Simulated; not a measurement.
**Run report: ScS, geometry relaxation**

- system: ScS (2 atoms in the cell)
- method: DFT PBE, scalar-relativistic, plane waves, PAW, no spin polarisation

The structure derives from an entry of the Crystallography Open Database.

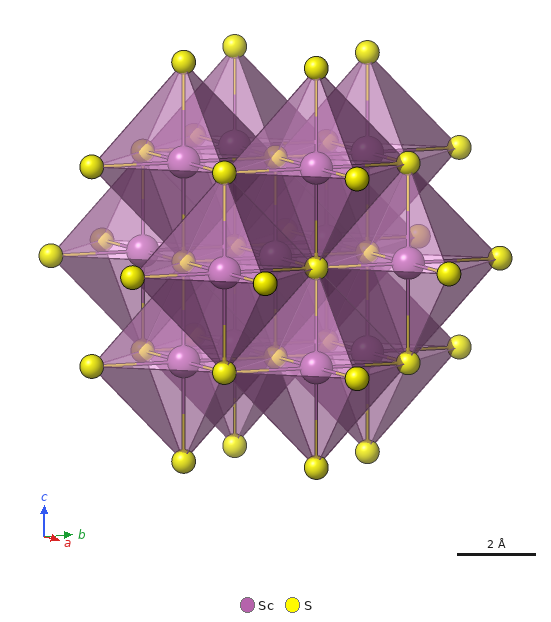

*The input geometry (polyhedral view of the cell 4 times as large as that of the calculation, set on its symmetry axes, seen slightly off an axis; polyhedra are completed across the faces of the cell).*

**Input file**
```yaml
crystal:
  lattice:
    - [0.0, 2.583, 2.583]
    - [2.583, 0.0, 2.583]
    - [2.583, 2.583, 0.0]
  atoms:
    - { symbol: Sc, position: [0.5, 0.5, 0.5] }
    - { symbol: S, position: [0.0, 0.0, 0.0] }
basis:
  ecutwfc: 420
kpoints:
  mp_grid: { grid: [14, 14, 14] }
hamiltonian:
  xc: pbe
scf:
  occupations: { method: gaussian, width: 0.1 }
output:
  forces: true
  stress: true
  eigenvalues: true
  write_density: true
  write_potential: true
  elf: true
  volumetric_format: npy
relax:
  adjacent_minimum: "off"
  f_tol: 0.005
  max_steps: 80
  cell: { stress_tol: 0.05 }
```

Hardware: 1 thread of Arm Neoverse V1, 24 GiB of memory available, shared host.

Run as:
```bash
dft run input.yaml --threads 1 --pin off --max-ram 2560MiB --backend cpu --events-out ev --progress --plain --runs-dir out
```

**What the program printed**
```
Engine: dft, aarch64-unknown-linux-gnu
Pseudopotentials: kind: paw
Pseudopotential: Sc, paw, valence charge 11, recommended cutoff 420 eV (normal), Sc.paw
Pseudopotential: S, paw, valence charge 6, recommended cutoff 420 eV (normal), S.paw
Functional definition: PBE
  parameter kappa = 0.804
  parameter beta = 0.06672455060314922
  exchange = pbe_x(kappa = kappa, mu = beta*pi^2/3)
  correlation = pbe_c(beta = beta)
Crystal: 2 atoms, lattice volume = 34.467 Å³
Basis set: ecut = 420 eV, 645 PW (Γ), exchange–correlation on 50×50×50 points (8 copies of the dense FFT grid, shifted against one another)
Bands: 13, of which v1, the nominal top of the filled ones, is band 9 counted from 1 (8 counted from 0)
Symmetry: 48 space group operations
Space group: Fm-3m (ITA 225), of the structure as read, at distance tolerance 3.3e-5 Å
k-points: 104 of 2744
Non-local potential: Sc, projectors of the file, l = 0: 3, l = 1: 2, l = 2: 3, l = 3: 1
Non-local potential: S, projectors of the file, l = 0: 2, l = 1: 2, l = 2: 2
PAW form: soft (Blöchl's): semilocal exchange-correlation on the pseudo side does not see the compensation charge
PAW one-centre angular grid: Sc, 590 points (default); XC on 64 Gauss nodes
PAW one-centre angular grid: S, 110 points (default); XC on 64 Gauss nodes
Initial density: superposition of atomic densities (neutral atoms: chi_scale 0, normalization atom), corrected by the library's trained network
Initial wavefunctions: pseudopotential atomic-orbital guess
Functional: x = pbe(κ = 0.804, μ = 0.2195149727645171), c = pbe(β = 0.06672455060314922)
SCF iter   1: F=—  HF=-3041.637979 eV  |F-HF|=—  |Δ(HF+E_count)|=         —  Δρ=9.24e-4  dr2=2.45e-4  ethr=1.77e-3  ⟨swp⟩=6.3  Hψ=16125  notcnv=0
automatic band count: the SCF goes on with 17 bands, as 13 were too few: the levels above may hold too much charge
preconditioner: auto → none  [metal: Δε(μ)=0.014 eV  Ē_g=11.364 eV  σ=0.100 eV  W_gap=0.08  n_scr=8 (ndim 8)  ℏωp=19.0 eV  f_vac=0.000  D(μ)=1.38/eV (n_scr^D=14)  sad-step TF]
SCF iter   2: F=—  HF=-3041.637255 eV  |F-HF|=—  |Δ(HF+E_count)|=   7.24e-4  Δρ=6.12e-4  dr2=1.85e-4  ethr=1.44e-6  ⟨swp⟩=2.3  Hψ=3271  notcnv=0
SCF iter   3: F=—  HF=-3041.637264 eV  |F-HF|=—  |Δ(HF+E_count)|=   9.08e-6  Δρ=1.89e-4  dr2=1.24e-5  ethr=1.09e-6  ⟨swp⟩=2.1  Hψ=1805  notcnv=0
SCF iter   4: F=—  HF=-3041.637244 eV  |F-HF|=—  |Δ(HF+E_count)|=   2.03e-5  Δρ=3.58e-5  dr2=4.43e-7  ethr=7.31e-8  ⟨swp⟩=2.0  Hψ=1828  notcnv=0
SCF iter   5: F=—  HF=-3041.637244 eV  |F-HF|=—  |Δ(HF+E_count)|=   1.25e-7  Δρ=1.70e-5  dr2=1.40e-7  ethr=2.61e-9  ⟨swp⟩=2.6  Hψ=2348  notcnv=0
SCF iter   6: F=-3041.637244 eV  HF=-3041.637244 eV  |F-HF|=4.63e-9  |Δ(HF+E_count)|=   3.44e-8  Δρ=3.91e-6  dr2=7.18e-9  ethr=5.88e-10  ⟨swp⟩=9.5  Hψ=8625  notcnv=0
SCF 1 converged in 6 iterations: F = -3041.637244 eV  dr2 = 7.18e-9
  greatest PAW one-centre occupation: 0.998 electrons in one spin orbital (limit 2), on the Sc atom at site 0 (counted from 0), in its partial waves of l = 0
relax step   1: F+E_penalty+E_count = -3041.63724398 eV  Δ(F+E_penalty+E_count) = +0.000e0 eV  max|allowed force component| = 3.330e-29 eV/Å  Δτ_max = 0.0000 Å  P = +3.172 GPa  Ω = 34.467 Å³  (6 SCF iters, dr2 threshold 1.00e-7 eV, accepted)
Crystal: 2 atoms, lattice volume = 35.587 Å³
Basis set: ecut = 420 eV, 725 PW (Γ), exchange–correlation on 50×50×50 points (8 copies of the dense FFT grid, shifted against one another)
Bands: 17, of which v1, the nominal top of the filled ones, is band 9 counted from 1 (8 counted from 0)
Initial density: handed on by an earlier stage of this run
Initial wavefunctions: those handed on with the density
iter 1 solved again at ethr=2.27e-6 eV; its pass at ethr=3.10e-3 eV (dr2=3.85e-4 eV) is discarded
SCF iter   1: F=—  HF=-3041.647238 eV  |F-HF|=—  |Δ(HF+E_count)|=         —  Δρ=7.92e-4  dr2=3.20e-4  ethr=2.27e-6  ⟨swp⟩=1.7  Hψ=10087  notcnv=0
preconditioner: auto → Kerker (q_TF=auto, 2.412 Å⁻¹)  [metal: Δε(μ)=0.012 eV  Ē_g=11.180 eV  σ=0.100 eV  W_gap=0.07  n_scr=14 (ndim 8)  ℏωp=18.7 eV  f_vac=0.000  D(μ)=1.41/eV (n_scr^D=14)]
SCF iter   2: F=—  HF=-3041.647178 eV  |F-HF|=—  |Δ(HF+E_count)|=   6.05e-5  Δρ=4.41e-4  dr2=8.77e-5  ethr=1.88e-6  ⟨swp⟩=1.1  Hψ=1776  notcnv=0
SCF iter   3: F=—  HF=-3041.647130 eV  |F-HF|=—  |Δ(HF+E_count)|=   4.81e-5  Δρ=1.45e-4  dr2=9.59e-6  ethr=5.16e-7  ⟨swp⟩=1.1  Hψ=1780  notcnv=0
SCF iter   4: F=—  HF=-3041.647131 eV  |F-HF|=—  |Δ(HF+E_count)|=   1.10e-6  Δρ=3.10e-5  dr2=3.82e-7  ethr=5.64e-8  ⟨swp⟩=2.1  Hψ=2158  notcnv=0
SCF iter   5: F=-3041.647131 eV  HF=-3041.647131 eV  |F-HF|=2.32e-9  |Δ(HF+E_count)|=   1.01e-7  Δρ=5.95e-6  dr2=9.18e-9  ethr=1.18e-9  ⟨swp⟩=8.8  Hψ=9866  notcnv=0
SCF 2 converged in 5 iterations: F = -3041.647131 eV  dr2 = 9.18e-9
relax step   2: F+E_penalty+E_count = -3041.64713071 eV  Δ(F+E_penalty+E_count) = -9.887e-3 eV  max|allowed force component| = 1.088e-29 eV/Å  Δτ_max = 0.0000 Å  P = -0.205 GPa  Ω = 35.587 Å³  energy of the carried Pulay correction = -1.545e-4 eV  (5 SCF iters, dr2 threshold 2.00e-7 eV, accepted)
Crystal: 2 atoms, lattice volume = 35.517 Å³
iter 1 solved again at ethr=6.45e-9 eV; its pass at ethr=3.10e-3 eV (dr2=1.10e-6 eV) is discarded
SCF iter   1: F=—  HF=-3041.647221 eV  |F-HF|=—  |Δ(HF+E_count)|=         —  Δρ=4.63e-5  dr2=1.06e-6  ethr=6.45e-9  ⟨swp⟩=2.0  Hψ=9508  notcnv=0
preconditioner: auto → Kerker (q_TF=auto, 2.413 Å⁻¹)  [metal: Δε(μ)=0.008 eV  Ē_g=11.177 eV  σ=0.100 eV  W_gap=0.04  n_scr=14 (ndim 8)  ℏωp=18.7 eV  f_vac=0.000  D(μ)=1.41/eV (n_scr^D=14)]
SCF iter   2: F=—  HF=-3041.647187 eV  |F-HF|=—  |Δ(HF+E_count)|=   3.33e-5  Δρ=2.63e-5  dr2=2.91e-7  ethr=6.26e-9  ⟨swp⟩=1.1  Hψ=1778  notcnv=0
SCF iter   3: F=-3041.647187 eV  HF=-3041.647187 eV  |F-HF|=2.05e-9  |Δ(HF+E_count)|=   6.19e-8  Δρ=8.13e-6  dr2=3.03e-8  ethr=6.18e-10  ⟨swp⟩=6.5  Hψ=6401  notcnv=0
SCF 3 converged in 3 iterations: F = -3041.647187 eV  dr2 = 3.03e-8
relax step   3: F+E_penalty+E_count = -3041.64718722 eV  Δ(F+E_penalty+E_count) = -5.651e-5 eV  max|allowed force component| = 3.764e-30 eV/Å  Δτ_max = 0.0000 Å  P = -0.010 GPa  Ω = 35.517 Å³  energy of the carried Pulay correction = -1.450e-4 eV  (3 SCF iters, dr2 threshold 1.05e-7 eV, accepted)
Initial wavefunctions: pseudopotential atomic-orbital guess (no wavefunctions were taken with the density)
iter 1 solved again at ethr=3.74e-6 eV; its pass at ethr=3.10e-3 eV (dr2=6.36e-4 eV) is discarded
SCF iter   1: F=—  HF=-3041.647362 eV  |F-HF|=—  |Δ(HF+E_count)|=         —  Δρ=4.34e-5  dr2=1.13e-7  ethr=3.74e-6  ⟨swp⟩=2.2  Hψ=12184  notcnv=0
eigensolver tolerance schedule: the retry pair's looser diagonalisation over-reported the residual by 5603.92 of it (diagonalisation noise at an unbounded share of the residual, at the tolerance the schedule requests for it); recorded, not acted on — ethr = c·dr2/N_el stays at c = 1.0e-1
preconditioner: auto → Kerker (q_TF=auto, 2.413 Å⁻¹)  [metal: Δε(μ)=0.008 eV  Ē_g=11.178 eV  σ=0.100 eV  W_gap=0.04  n_scr=14 (ndim 8)  ℏωp=18.7 eV  f_vac=0.000  D(μ)=1.41/eV (n_scr^D=14)]
SCF iter   2: F=—  HF=-3041.647331 eV  |F-HF|=—  |Δ(HF+E_count)|=   3.16e-5  Δρ=2.26e-5  dr2=4.16e-8  ethr=6.68e-10  ⟨swp⟩=2.4  Hψ=2734  notcnv=0
SCF iter   3: F=—  HF=-3041.647331 eV  |F-HF|=—  |Δ(HF+E_count)|=   1.11e-7  Δρ=3.19e-6  dr2=2.41e-9  ethr=2.45e-10  ⟨swp⟩=2.2  Hψ=2642  notcnv=0
SCF iter   4: F=—  HF=-3041.647331 eV  |F-HF|=—  |Δ(HF+E_count)|=  2.20e-10  Δρ=1.09e-6  dr2=3.52e-10  ethr=1.42e-11  ⟨swp⟩=2.0  Hψ=2564  notcnv=0
SCF iter   5: F=-3041.647331 eV  HF=-3041.647331 eV  |F-HF|=2.73e-12  |Δ(HF+E_count)|=  2.61e-10  Δρ=2.29e-7  dr2=1.13e-11  ethr=1.00e-12  ⟨swp⟩=3.5  Hψ=6287  notcnv=0
SCF 4 converged in 5 iterations: F = -3041.647331 eV  dr2 = 1.13e-11
relax step   4: F+E_penalty+E_count = -3041.64733064 eV  Δ(F+E_penalty+E_count) = -1.434e-4 eV  max|allowed force component| = 2.051e-29 eV/Å  Δτ_max = 0.0000 Å  P = -0.011 GPa  Ω = 35.517 Å³  stress off target by 1.09e-2 GPa  SCF on the basis re-selected at this cell (its energy is not comparable with the rows above)  (5 SCF iters)
```

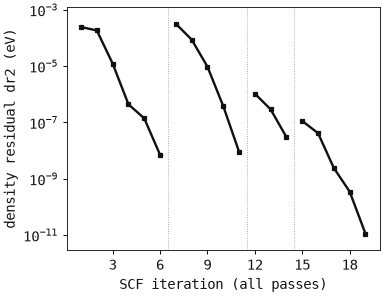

*Convergence of the self-consistent field: density residual dr2 against the SCF iteration. The dotted lines part the SCF passes of the relaxation: geometry steps, rejected trials and re-solves on a re-selected basis.*

The passes take 6, 5, 3 and 5 iterations.

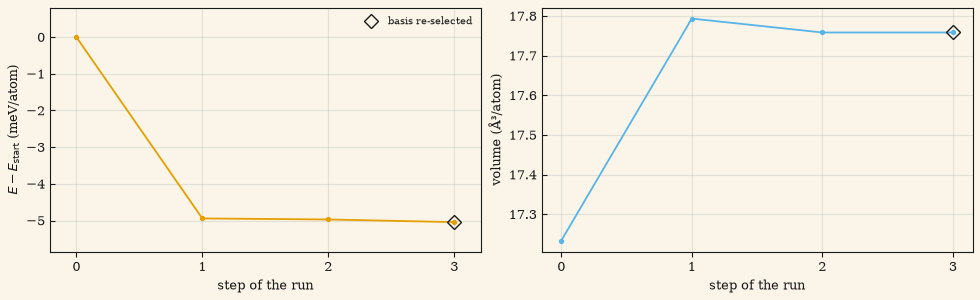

*Progress of the relaxation, step by step (the first geometry is step 0 here and step 1 in the log).*

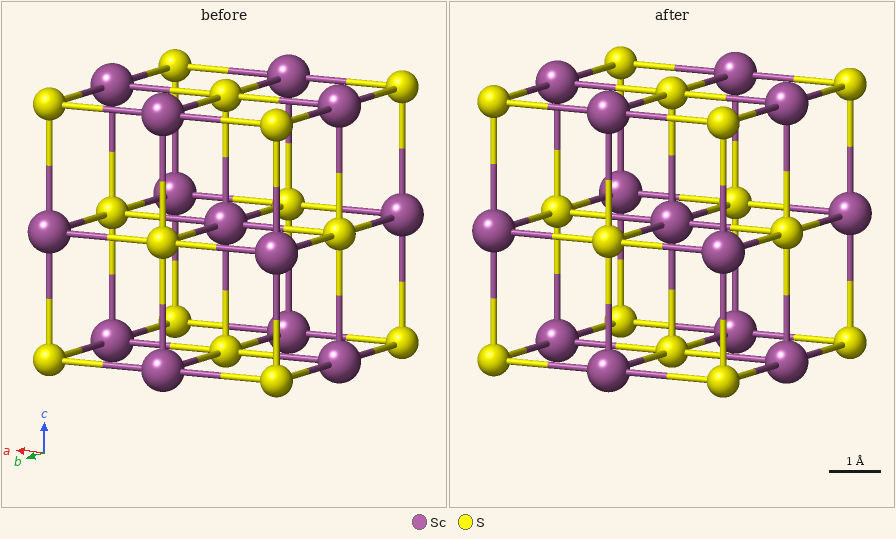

*Before (left) and after (right) the relaxation, at one scale (ball-and-stick view of the cell 4 times as large as that of the calculation, set on its symmetry axes, seen at an oblique angle).*

No atom moves by more than 0.005 Å relative to the cell. The volume changes by +3.0 %, with a = b = c 5.166 → 5.218 Å (+1.0 %). Among the contacts that change: Sc1–S2 2.583 → 2.609 Å. The space group stays Fm-3m (No. 225). Over 2 geometry steps the energy falls by 5.0 meV per atom. All forces vanish by symmetry, so only the cell relaxes. Pressure: 3.17 GPa at the start and −0.01 GPa at the end. A last SCF at the same geometry on a re-selected plane-wave basis shifts the energy by −0.1 meV per atom. (Atoms are counted from 1 in the order of the input.)

```
basis re-selected at this cell: Δ(F+E_penalty+E_count) = -1.434e-4 eV, ΔP = -0.001 GPa vs the last step (what re-selecting the basis moved, of the pressure what is left beyond the Pulay correction that the steps carried, after the strain that the cell walked since its last selection, with what the two solves' SCF thresholds leave and, on support functions, any second-order correction that the steps lacked; it is no measure of the basis error at this ecutwfc). This SCF's stress stands 1.09e-2 GPa from its target on what of the cell is left free (relax.cell.stress_tol is 5.00e-2 GPa) and its largest allowed force component is 2.05e-29 eV/Å (relax.f_tol is 5.00e-3 eV/Å): within both
SCF converged after 5 iterations
Free energy (F): -3041.647331 eV
Harris-Foulkes:  -3041.647331 eV  (|F-HF|=2.73e-12)
Internal energy: -3041.640288 eV  (E = F + TS)
E sigma→0 (E₀):  -3041.643809 eV
Entropy (-TS):   -0.007043 eV (-3.521 meV/atom)
Fermi energy:    12.104929 eV
--- Per-component energies (eV) ---
  E_band       = -130.855932
  E_kinetic    = 372.833475
  E_local      = -873.860191  (includes V_loc(G=0)·N_el)
  E_nonlocal   = 110.700814
  E_hartree    = 300.541148
  E_xc         = -204.115602
  E_vxc        = -220.255194  (∫ρ·V_xc dr)
  E_paw        = -1556.028992  (= ΣΔE_a)
  E_vpaw       = -121.357097  (= ΣTr[D̂ρ^β])
  E_aug_tail   = 0.000011  (compensation charges beyond the density's cutoff)
  E_ewald      = -1191.710951
  E_smearing   = -0.007043  (= −TS)
  E_closure    = 0.000000  (closes the sum)
  Σ components = -3041.647331   (vs F -3041.647331, Δ=0.00e0)
--- Forces (eV/Å), atoms counted from 1 ---
  atom   1  Sc     0.00000000    -0.00000000    -0.00000000
  atom   2  S     -0.00000000     0.00000000     0.00000000
  max |Σ_I F_I| component: 3.96e-29 eV/Å
--- Stress (GPa, compression-positive) ---
       -0.010876      -0.000000      -0.000000
       -0.000000      -0.010876      -0.000000
       -0.000000      -0.000000      -0.010876
  P = ⅓ Tr σ = -0.0109 GPa (-0.109 kbar)
--- Band table (eV; the first three rows and the last of 104) ---
  k-point 0: bands = ["-38.3017", "-16.9081", "-16.9081", "-16.9081", "-3.4011", "9.0644", "9.0644", "9.0644", "11.7871", "11.7871", "11.7871", "12.2687", "12.2687", "14.4752", "20.6648", "22.1537", "22.1537"]
  k-point 1: bands = ["-38.3009", "-16.9169", "-16.9089", "-16.9089", "-3.3463", "8.7012", "8.8892", "8.8892", "11.8800", "11.8800", "11.8958", "12.4983", "12.4983", "14.7601", "20.5550", "22.0641", "22.0641"]
  k-point 2: bands = ["-38.2988", "-16.9415", "-16.9111", "-16.9111", "-3.1883", "7.8828", "8.4937", "8.4937", "12.0848", "12.1043", "12.1043", "13.0999", "13.0999", "15.4639", "20.1589", "21.7277", "21.7277"]
  k-point 103: bands = ["-38.2820", "-17.0138", "-16.9953", "-16.9698", "-2.1288", "6.1879", "6.5579", "6.7621", "12.3522", "13.2856", "13.9064", "14.2994", "14.3577", "18.3405", "19.5645", "19.5667", "20.6044"]
--- Relaxed structure (3 steps of the walk, 3 accepted, 1 SCFs on fresh bases) ---
  F+E_penalty+E_count = -3041.64733064 eV   max|allowed force component| = 2.051e-29 eV/Å   (the final SCF, on the basis selected at the relaxed cell)
  cell:  # Å, volume = 35.5168 Å³
    - [5.09537203289559e-34, 2.6089619803101485, 2.6089619803101485]
    - [2.6089619803101485, -7.388289447698606e-34, 2.6089619803101485]
    - [2.6089619803101485, 2.6089619803101485, 6.878752244409047e-34]
  atoms:
    - { symbol: Sc, position: [0.5, 0.5, 0.5] }
    - { symbol: S, position: [1.39803277031788e-35, -1.3203642830778235e-35, -1.165027308598204e-35] }
```

**Trajectory as extended XYZ (Å, eV, eV/Å), 4 frames, from step=1 to step=4**
```
2
Lattice="0.0000 2.5830 2.5830 2.5830 0.0000 2.5830 2.5830 2.5830 0.0000" Properties=species:S:1:pos:R:3:forces:R:3 step=1 energy=-3041.63724 pressure_GPa=3.17
Sc    2.5830    2.5830    2.5830    0.0000   0.0000   0.0000
S     0.0000    0.0000    0.0000    0.0000   0.0000   0.0000
2
Lattice="0.0000 2.6107 2.6107 2.6107 0.0000 2.6107 2.6107 2.6107 0.0000" Properties=species:S:1:pos:R:3:forces:R:3 step=2 energy=-3041.64713 pressure_GPa=-0.20
Sc    2.6107    2.6107    2.6107    0.0000   0.0000   0.0000
S     0.0000    0.0000    0.0000    0.0000   0.0000   0.0000
2
Lattice="0.0000 2.6090 2.6090 2.6090 0.0000 2.6090 2.6090 2.6090 0.0000" Properties=species:S:1:pos:R:3:forces:R:3 step=3 energy=-3041.64719 pressure_GPa=-0.01
Sc    2.6090    2.6090    2.6090    0.0000   0.0000   0.0000
S     0.0000    0.0000    0.0000    0.0000   0.0000   0.0000
2
Lattice="0.0000 2.6090 2.6090 2.6090 0.0000 2.6090 2.6090 2.6090 0.0000" Properties=species:S:1:pos:R:3:forces:R:3 step=4 energy=-3041.64733 pressure_GPa=-0.01
Sc    2.6090    2.6090    2.6090    0.0000   0.0000   0.0000
S     0.0000    0.0000    0.0000    0.0000   0.0000   0.0000
```

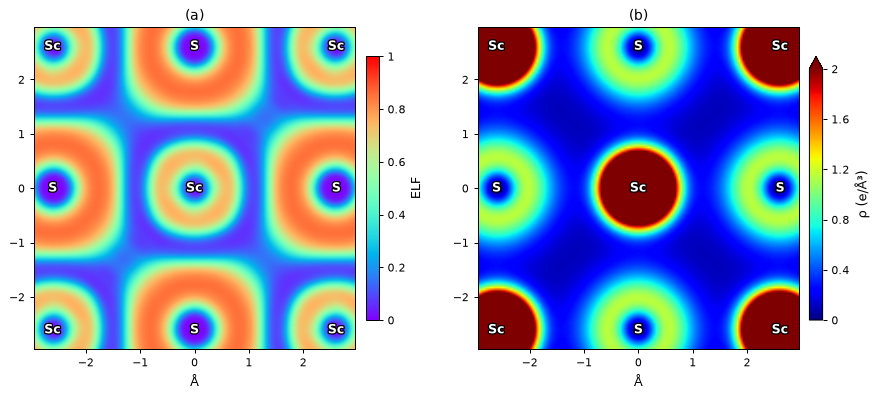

*(a) electron localisation function; (b) valence charge density (pseudo) on the (100) plane of the conventional cell.*

Atoms in the plane: Sc and S. Sc–S (2.61 Å): ρ at the midpoint is about 0.29 e/Å³; the ELF is about 0.30 at the midpoint (a polar contact without a shared pair, in a metal). Away from the nuclei the density in this plane falls to 0.11 e/Å³ at its lowest. The strong features right at Sc lie inside the PAW spheres (semicore, d or f shells) and say nothing about bonding. In a PAW calculation such maps are meaningful between the atoms, not at the nuclei.

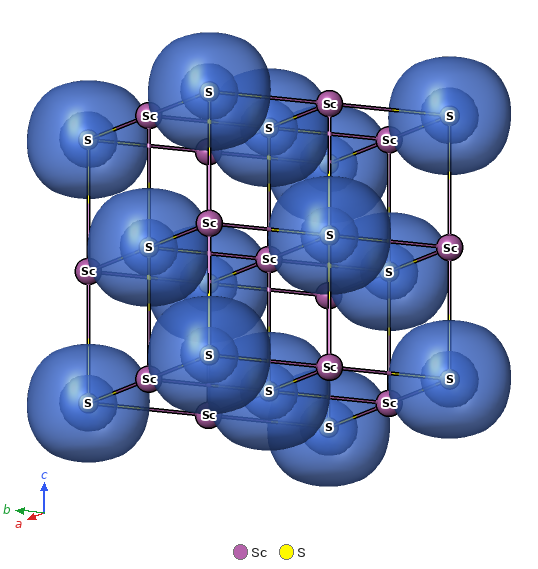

*Isosurface of the ELF at 0.7 (blue), seen at an oblique angle. Core shells and regions of very low density are left out. Sticks mark near contacts. The outline is the cell set on symmetry axes.*

Profiles from the grid: Sc–S (2.61 Å): the ELF is about 0.30 at the midpoint; no shared pair; the contact is polar.

**Key numbers**

| quantity | value |
| --- | --- |
| outcome | converged |
| space group (tolerance 0.01 Å) | Fm-3m (225) |
| electrons treated | 17 |
| free energy | −3041.6473 eV |
| Fermi energy | 12.105 eV |
| gap on the k-point mesh | none (metallic) |
| pressure | −0.01 GPa |
| final volume | 35.52 Å³ |
| largest force (length of the vector) at the end | under 0.001 eV/Å |
| final cell | a = 3.690 Å, b = 3.690 Å, c = 3.690 Å, α = 60.00°, β = 60.00°, γ = 60.00° |
| wall time | 13 s |
| peak memory | 0.36 GiB |

The cell holds an odd number of electrons but the run has no spin polarisation.
